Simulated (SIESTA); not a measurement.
System: HfB₂, space group P6/mmm (No. 191).

Structure:
```
CELL_PARAMETERS angstrom
3.14138 0.00000 0.00000
-1.57069 2.72051 0.00000
0.00000 0.00000 3.43643
ATOMIC_POSITIONS crystal
Hf 0.00000 0.00000 0.00000
B 0.66667 0.33333 0.50000
B 0.33333 0.66667 0.50000
```

Computed with SIESTA 5.4.2: DFT in numerical atomic orbitals with pseudopotentials, no spin polarisation; elastic constants in Voigt order on the axes of the given cell. Level: PBEsol.

k mesh 8×8×6; occupations Fermi–Dirac; smearing width 0.05 eV; potentials PseudoDojo 0.4 standard, converted to PSML, two zetas on semicore shells; program settings basis DZP, mesh cutoff 800 Ry.

What does the calculation give for the sound velocities against the direction of travel in the xy plane, from the elastic constants and the density?

Along x the longitudinal wave runs at 7.38 km/s and the transverse ones at 4.97 and 4.95 km/s; along y the longitudinal wave runs at 7.39 km/s and the transverse ones at 4.97 and 4.94 km/s; along z the longitudinal wave runs at 6.46 km/s and the transverse ones at 4.95 and 4.94 km/s; along x + y they run at 7.38, 4.97 and 4.94 km/s (density 11.3 g/cm³). Over all directions E runs from 414 to 618 GPa, a ratio of 1.49. E is 574 GPa along x, 576 GPa along y and 414 GPa along z, and 616 GPa along the body diagonal x + y + z. The Hill averages are K = 264 GPa and G = 253 GPa; K/G = 1.04.

Stiffness matrix C (GPa), Voigt order:
```csv
,xx,yy,zz,yz,xz,xy
xx,616.0,58.7,140.2,0.0,0.0,0.0
yy,58.7,617.9,140.0,0.0,0.0,0.0
zz,140.2,140.0,472.4,0.0,0.0,0.0
yz,0.0,0.0,0.0,276.5,0.0,0.0
xz,0.0,0.0,0.0,0.0,276.8,0.0
xy,0.0,0.0,0.0,0.0,0.0,279.1
```

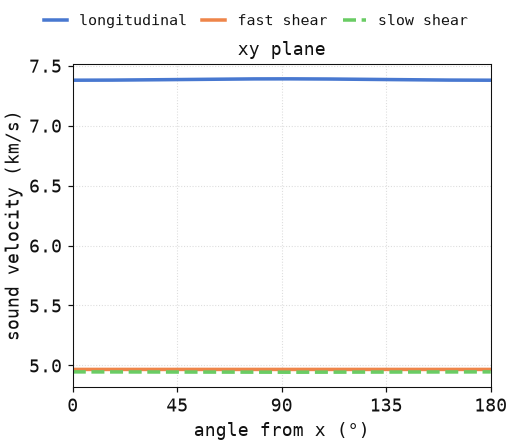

Note: mulliken charges of long orbitals; short basis over semicore shells.

Timing: the PBEsol elastic-constant run behind this (3 atoms in its input) took 31 min on one thread of AMD EPYC 9R45 (Zen 5). The host was shared, so the time is rough.
